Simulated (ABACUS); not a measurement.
## Run report: CdS, geometry relaxation (part 1 of 3)

CdS (4 atoms in the cell), computed with Kohn-Sham DFT of a periodic cell, r2SCAN, SG15 ONCV 1.2 PBE, no spin polarisation (ABACUS 3.10.1).

The structure derives from an entry of the Crystallography Open Database.

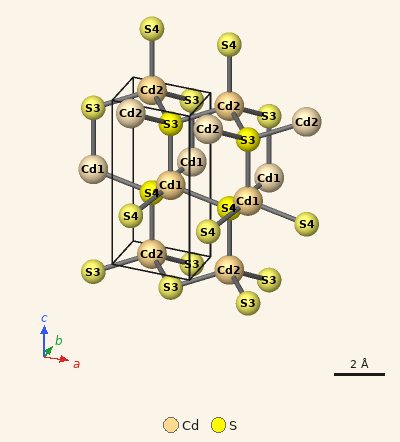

The starting structure (ball-and-stick view of the cell of the calculation, repeated 2 × 1 × 1, seen slightly off an axis; neighbours outside the cell are drawn fainter; atoms are numbered from 1 in the order of the input).

Summary:

```json
{"quantity": "outcome", "value": "converged"}
{"quantity": "space group (tolerance 0.01 Å)", "value": "P6₃mc (186)"}
{"quantity": "electrons treated", "value": "52"}
{"quantity": "free energy", "value": "−9018.2493 eV"}
{"quantity": "Fermi energy", "value": "7.836 eV"}
{"quantity": "pressure", "value": "−0.01 GPa"}
{"quantity": "final volume", "value": "102.52 Å³"}
{"quantity": "largest force (length of the vector) at the end", "value": "0.008 eV/Å"}
{"quantity": "final cell", "value": "a = 4.173 Å, b = 4.173 Å, c = 6.798 Å, α = 90.00°, β = 90.00°, γ = 120.00°"}
{"quantity": "hardware", "value": "4 threads of Intel Xeon @ 2.50GHz (Skylake/Cascade Lake), 16 GiB of memory available, shared host"}
```

Remarks:

Points of doubt noted for this run: home made orbitals.

The input:
```
INPUT_PARAMETERS
suffix              CdS
calculation         cell-relax
basis_type          lcao
pseudo_dir          ./
orbital_dir         ./
latname             hexagonal
symmetry            1
dft_functional      MGGA_X_R2SCAN+MGGA_C_R2SCAN
ecutwfc             103
pseudo_rcut         10
nspin               1
nbands              32
ks_solver           scalapack_gvx
smearing_method     fd
smearing_sigma      0.00367493
scf_thr             1e-07
scf_nmax            100
mixing_type         broyden
mixing_beta         0.7
cal_force           1
cal_stress          1
mixing_tau          1
out_mul             1
relax_nmax          60
force_thr_ev        0.02
relax_method        cg
out_stru            1
stress_thr          0.5
```

File STRU:
```
ATOMIC_SPECIES
Cd 112.4140 Cd_ONCV_PBE-1.2.upf
S 32.0600 S_ONCV_PBE-1.2.upf

NUMERICAL_ORBITAL
Cd_confined-atom_7au_3s2p2d1f.orb
S_confined-atom_7au_2s2p1d.orb

LATTICE_CONSTANT
7.8423634172

LATTICE_PARAMETERS
1.6233734940

ATOMIC_POSITIONS
Direct

Cd
0.0
2
0.6666666667 0.3333333333 0.5000000000 1 1 1
0.3333333333 0.6666666667 0.0000000000 1 1 1

S
0.0
2
0.6666666667 0.3333333333 0.8750000000 1 1 1
0.3333333333 0.6666666667 0.3750000000 1 1 1
```

File KPT:
```
K_POINTS
0
Gamma
5 5 3 0 0 0
```

Command:
```bash
OMP_NUM_THREADS=1 mpirun -np 4 abacus > log
```

Output:
```
ABACUS v3.10.1

               Atomic-orbital Based Ab-initio Computation at UStc

 ------------------------------------------------------------------------------------

 READING GENERAL INFORMATION
                           global_out_dir = OUT.CdS/
                           global_in_card = INPUT
                               pseudo_dir = ./
                              orbital_dir = ./
                                    DSIZE = 4
                                    GSIZE = 1

 READING UNITCELL INFORMATION
                                    ntype = 2
                  lattice constant (Bohr) = 7.84236
              lattice constant (Angstrom) = 4.15

 READING ATOM TYPE 1
                               atom label = Cd
                      L=0, number of zeta = 3
                      L=1, number of zeta = 2
                      L=2, number of zeta = 2
                      L=3, number of zeta = 1
             number of atom for this type = 2

 READING ATOM TYPE 2
                               atom label = S
                      L=0, number of zeta = 2
                      L=1, number of zeta = 2
                      L=2, number of zeta = 1
             number of atom for this type = 2

                        TOTAL ATOM NUMBER = 4
DIRECT COORDINATES
    atom                   x                   y                   z     mag                  vx                  vy                  vz
taud_Cd1            0.6666666667        0.3333333333        0.5000000000  0.0000        0.0000000000        0.0000000000        0.0000000000
taud_Cd2            0.3333333333        0.6666666667        0.0000000000  0.0000        0.0000000000        0.0000000000        0.0000000000
taud_S1            0.6666666667        0.3333333333        0.8750000000  0.0000        0.0000000000        0.0000000000        0.0000000000
taud_S2            0.3333333333        0.6666666667        0.3750000000  0.0000        0.0000000000        0.0000000000        0.0000000000

                          Volume (Bohr^3) = 678.094
                             Volume (A^3) = 100.483

 Lattice vectors: (Cartesian coordinate: in unit of a_0)
                   +1                  +0                  +0
                 -0.5           +0.866025                  +0
                   +0                  +0            +1.62337
 Reciprocal vectors: (Cartesian coordinate: in unit of 2 pi/a_0)
                   +1            +0.57735                  -0
                   -0             +1.1547                  -0
                   +0                  -0           +0.616001
 The esolver type has been set to : ksdft_lcao

                PAO radial cut off (Bohr) = 10

 Read in pseudopotential file is Cd_ONCV_PBE-1.2.upf
                     pseudopotential type = NC
          exchange-correlation functional = PBE
                 nonlocal core correction = 0
                        valence electrons = 20
                                     lmax = 2
                           number of zeta = 0
                     number of projectors = 6
                           L of projector = 0
                           L of projector = 0
                           L of projector = 1
                           L of projector = 1
                           L of projector = 2
                           L of projector = 2
 XC functional updated to : MGGA_X_R2SCAN+MGGA_C_R2SCAN
          exchange-correlation functional = MGGA_X_R2SCAN+MGGA_C_R2SCAN
                PAO radial cut off (Bohr) = 10

 Read in pseudopotential file is S_ONCV_PBE-1.2.upf
                     pseudopotential type = NC
          exchange-correlation functional = PBE
                 nonlocal core correction = 0
                        valence electrons = 6
                                     lmax = 1
                           number of zeta = 0
                     number of projectors = 4
                           L of projector = 0
                           L of projector = 0
                           L of projector = 1
                           L of projector = 1
 XC functional updated to : MGGA_X_R2SCAN+MGGA_C_R2SCAN
          exchange-correlation functional = MGGA_X_R2SCAN+MGGA_C_R2SCAN
     initial pseudo atomic orbital number = 0

 SETUP THE ELECTRONS NUMBER
            electron number of element Cd = 20
      total electron number of element Cd = 40
             electron number of element S = 6
       total electron number of element S = 12
            AUTOSET number of electrons:  = 52
                           occupied bands = 26
                                   NLOCAL = 78
                                   NBANDS = 32
                                   NBANDS = 32
                                   NLOCAL = 78

%%%%%%%%%%%%%%%%%%%%%%%%%%%%%%%%%%%%%%%%%%%%%%%%%%%%%%%%%%%%%%%%%%%%%%%%%%%%%%%%%%%%%%%%%%%%%%%%%%%%%%%%%%
 Warning: the number of valence electrons in pseudopotential > 12 for Cd: [Kr] 4d10 5s2
 Pseudopotentials with additional electrons can yield (more) accurate outcomes, but may be less efficient.
 If you're confident that your chosen pseudopotential is appropriate, you can safely ignore this warning.
%%%%%%%%%%%%%%%%%%%%%%%%%%%%%%%%%%%%%%%%%%%%%%%%%%%%%%%%%%%%%%%%%%%%%%%%%%%%%%%%%%%%%%%%%%%%%%%%%%%%%%%%%%

 SETUP THE PLANE WAVE BASIS
 energy cutoff for charge/potential (unit:Ry) = 412
            fft grid for charge/potential = [ 54, 54, 90 ]
                        fft grid division = [ 3, 3, 3 ]
        big fft grid for charge/potential = [ 18, 18, 30 ]
                                     nbxx = 2592
                                     nrxx = 69984

 SETUP PLANE WAVES FOR CHARGE/POTENTIAL
                    number of plane waves = 95777
                         number of sticks = 1759

 PARALLEL PW FOR CHARGE/POTENTIAL
     PROC   COLUMNS(POT)             PW
        1            439          23943
        2            439          23945
        3            441          23945
        4            440          23944
 --------------- sum -------------------
        4           1759          95777
                            number of |g| = 3867
                                  max |g| = 641.713
                                  min |g| = 1.33333

----------- Double Check Mixing Parameters Begin ------------
mixing_type: broyden
mixing_beta: 0.7
mixing_gg0: 1
mixing_gg0_min: 0.1
mixing_ndim: 8
----------- Double Check Mixing Parameters End ------------

 LATTICE VECTORS: (CARTESIAN COORDINATE: IN UNIT OF A0)
                   +1                  +0                  +0
                 -0.5           +0.866025                  +0
                   +0                  +0            +1.62337
                       right hand lattice = 1
                                   NORM_A = 1
                                   NORM_B = 1
                                   NORM_C = 1.62337
                           ALPHA (DEGREE) = 90
                           BETA  (DEGREE) = 90
                           GAMMA (DEGREE) = 120

 The lattice vectors have been changed (STRU_SIMPLE.cif)

(for optimal symmetric configuration:)
                             BRAVAIS TYPE = 4
                     BRAVAIS LATTICE NAME = 04. Hexagonal cell
                                    ibrav = 4
                                    IBRAV = 4
                                  BRAVAIS = HEXAGONAL CELL
                       LATTICE CONSTANT A = 1
                                C/A RATIO = 1.62337
Original cell was already a primitive cell.
                        ROTATION MATRICES = 24
              PURE POINT GROUP OPERATIONS = 6
                   SPACE GROUP OPERATIONS = 12
                                       C2 = 0
                                       C3 = 2
                                       C4 = 0
                                       C6 = 0
                                       S1 = 3
                                       S3 = 0
                                       S4 = 0
                                       S6 = 0
                              POINT GROUP = C_3v
                                       C2 = 1
                                       C3 = 2
                                       C4 = 0
                                       C6 = 2
                                       S1 = 6
                                       S3 = 0
                                       S4 = 0
                                       S6 = 0
               POINT GROUP IN SPACE GROUP = C_6v

 SETUP K-POINTS
                                    nspin = 1
                   Input type of k points = Monkhorst-Pack(Gamma)
                                   nkstot = 75
                       right hand lattice = 1
(for reciprocal lattice: )
                             BRAVAIS TYPE = 4
                     BRAVAIS LATTICE NAME = 04. Hexagonal cell
                                    ibrav = 4
                       right hand lattice = 1
(for k-lattice: )
                             BRAVAIS TYPE = 4
                     BRAVAIS LATTICE NAME = 04. Hexagonal cell
                                    ibrav = 4
                       right hand lattice = 1
                        ROTATION MATRICES = 24
                               nkstot_ibz = 10
K-POINTS REDUCTION ACCORDING TO SYMMETRY
     IBZ    DIRECT_X    DIRECT_Y    DIRECT_Z  WEIGHT  ibz2bz
       1  0.00000000  0.00000000  0.00000000  0.0133       0
       2 -0.20000000  0.20000000  0.00000000  0.0800       1
       3 -0.40000000  0.40000000  0.00000000  0.0800       2
       4 -0.20000000  0.40000000  0.00000000  0.0800       6
       5  0.40000000  0.40000000  0.00000000  0.0800       7
       6  0.00000000  0.00000000  0.33333333  0.0267      25
       7 -0.20000000  0.20000000  0.33333333  0.1600      26
       8 -0.40000000  0.40000000  0.33333333  0.1600      27
       9 -0.20000000  0.40000000  0.33333333  0.1600      31
      10  0.40000000  0.40000000  0.33333333  0.1600      32

                               nkstot now = 10
[... K-POINTS DIRECT COORDINATES: 10 rows ...]

           k-point number in this process = 10
       minimum distributed K point number = 10
[... stars of the k points ...]

[... K-POINTS CARTESIAN COORDINATES: 10 rows ...]

[... K-POINTS DIRECT COORDINATES: 10 rows ...]

 SETUP PLANE WAVES FOR WAVE FUNCTIONS
     energy cutoff for wavefunc (unit:Ry) = 103
              fft grid for wave functions = [ 54, 54, 90 ]
                    number of plane waves = 14485
                         number of sticks = 499

 PARALLEL PW FOR WAVE FUNCTIONS
     PROC   COLUMNS(POT)             PW
        1            124           3618
        2            125           3621
        3            125           3623
        4            125           3623
 --------------- sum -------------------
        4            499          14485

 SET NONLOCAL PSEUDOPOTENTIAL PROJECTORS
 SET NONLOCAL PSEUDOPOTENTIAL PROJECTORS
 max number of nonlocal projetors among all species is 6

 -------------------------------------------
 STEP OF RELAXATION : 1
 -------------------------------------------

 SETUP SEARCHING RADIUS FOR PROGRAM TO SEARCH ADJACENT ATOMS
                  longest orb rcut (Bohr) = 7
   longest nonlocal projector rcut (Bohr) = 3.1
                     search radius (Bohr) = 20.2
              searching radius is (Bohr)) = 20.2
         searching radius unit is (Bohr)) = 7.84
                         PeriodicBoundary = 1
                        Radius(unit:lat0) = 2.58
                                   glayer = [ 4, 4, 3 ]
                             glayer_minus = [ 3, 3, 2 ]

Find the coordinate range of the input atom(unit:lat0).
                                  min_tau = [ -4.5, -2.31, -3.25 ]
                                  max_tau = [ 5, 3.18, 4.67 ]
                                BoxNumber = [ 7, 7, 5 ]
```
